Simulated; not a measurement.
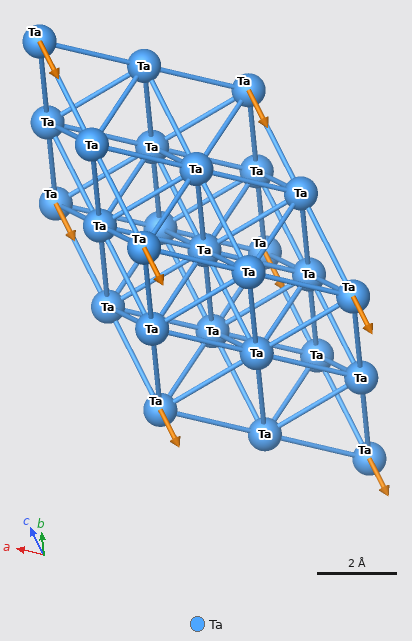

Crystalline Ta (Fm-3m): Ta1 (one in each cell of 8 atoms) is moved towards the nearest copy of atom 2 (Ta) at 2.984 Å, all else fixed. The picture shows the reference cell. The orange arrows give the direction of positive displacement. Style: ball-and-stick. Shown: the cell of the calculation, from a free direction.

Computed with DFT PBEsol, scalar-relativistic, plane waves, PAW. Settings: plane-wave cutoff 420 eV; k-point mesh 10 × 10 × 10; occupations gaussian; smearing width 0.15 eV; no spin polarisation. Energies (free energies at the smearing named) are counted from the cell as listed in its source, which wasn't relaxed.

The input:
```yaml
crystal:
  lattice:
    - [0.0, 4.22, 4.22]
    - [4.22, 0.0, 4.22]
    - [4.22, 4.22, 0.0]
  atoms:
    - { symbol: Ta, position: [0.0, 0.0, 0.0] }
    - { symbol: Ta, position: [0.0, 0.0, 0.5] }
    - { symbol: Ta, position: [0.0, 0.5, 0.0] }
    - { symbol: Ta, position: [0.0, 0.5, 0.5] }
    - { symbol: Ta, position: [0.5, 0.0, 0.0] }
    - { symbol: Ta, position: [0.5, 0.0, 0.5] }
    - { symbol: Ta, position: [0.5, 0.5, 0.0] }
    - { symbol: Ta, position: [0.5, 0.5, 0.5] }
basis:
  ecutwfc: 420
kpoints:
  mp_grid: { grid: [10, 10, 10] }
hamiltonian:
  xc: pbesol
scf:
  occupations: { method: gaussian, width: 0.15 }
output:
  forces: true
  stress: true
  eigenvalues: true
```

Launched with:
```bash
dft run input.yaml --threads 2 --pin off --max-ram 5120MiB --backend cpu --events-out ev --progress --plain --runs-dir out
```

> Predict the energy profile (the displacement: −0.30, −0.20, −0.10, 0.00, 0.05, 0.10, 0.15, 0.20, 0.25, 0.30 Å).

| displacement (Å) | E − E(ref) (meV/cell) |
| --- | --- |
| −0.30 | 332 |
| −0.20 | 149 |
| −0.10 | 37 |
| 0.00 | 0 |
| 0.05 | 9 |
| 0.10 | 37 |
| 0.15 | 84 |
| 0.20 | 149 |
| 0.25 | 231 |
| 0.30 | 332 |

Points that are alike by symmetry were computed once.

Of the computed points the lowest is at the displacement 0.00 Å, 0 meV/cell. The end points stand at 332 meV/cell (−0.30 Å) and 332 meV/cell (0.30 Å). A fit over the points gives a curvature at zero of about 7.5 eV/Å². The well is symmetric. At the highest point the shortest interatomic distance is 2.68 Å, against 2.98 Å in the reference. The distortion takes the space group from Fm-3m to Imm2.

As a plot (hollow markers are points alike by symmetry):

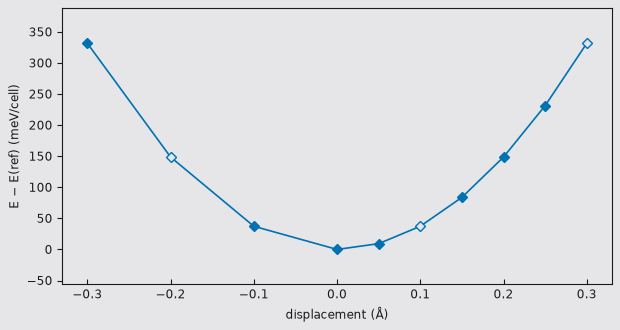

Cost: 7 of the runs behind this (PBEsol single point; inputs of 8 atoms) took 23 s to 2.2 min of wall time each (median 97 s), on 2 threads of Intel Xeon at 2.5 GHz (Skylake/Cascade Lake). The hosts were shared, so the times are rough. The program was a development build.
